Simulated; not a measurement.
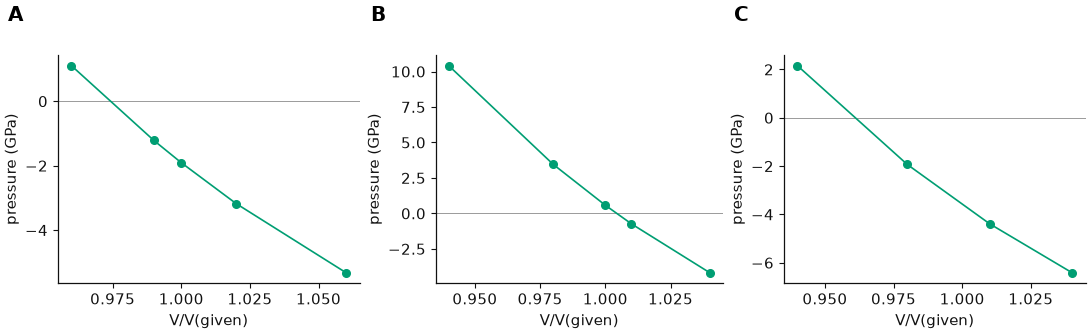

Each panel shows the pressure against V/V(given) for one of these solids: Ga₂Cu, P4/mmm (No. 123), 15.6 Å³/atom; Ga₂Pt, Fm-3m (No. 225), 17.2 Å³/atom; LaGa₂, P6/mmm (No. 191), 23.7 Å³/atom.

How it was computed, with an electronic-structure code: periodic Kohn-Sham DFT of a crystal at fixed atoms, scaled to the stated factor times the given cell; pressure positive in compression, energy less spherical unpolarised free atoms. Level: PBEsol.

Which panel belongs to which solid?

A is LaGa₂ (pressure from −5.320 GPa to 1.103 GPa); B is Ga₂Pt (pressure from −4.2 GPa to 10.4 GPa); C is Ga₂Cu (pressure from −6.410 GPa to 2.155 GPa).

For Ga₂Cu, limits of the calculation: no gap: field gradients move with the k mesh; the atomic fractions, and in a volume scan the shape, are frozen while scaling, which makes layered, chain and framework solids too stiff.

For Ga₂Pt, limits of the calculation: PAW files made with PBE; no spin-orbit coupling on heavy atoms.

For LaGa₂, limits of the calculation: PAW files made with PBE; field gradient without spin-orbit coupling on heavy atoms; no gap: field gradients move with the k mesh; no spin-orbit coupling on heavy atoms; the atomic fractions, and in a volume scan the shape, are frozen while scaling, which makes layered, chain and framework solids too stiff.

Time and hardware: 14 timed runs behind this (inputs of 3 atoms) needed 7.7 to 42 s of wall time each (median 12 s), on one thread of Arm Neoverse V1. Launch command: `dft run input.yaml --threads 1 --pin off --max-ram 4096MiB --backend cpu --events-out ev --progress --plain --runs-dir out`. The hosts were shared, and the program was a development build.
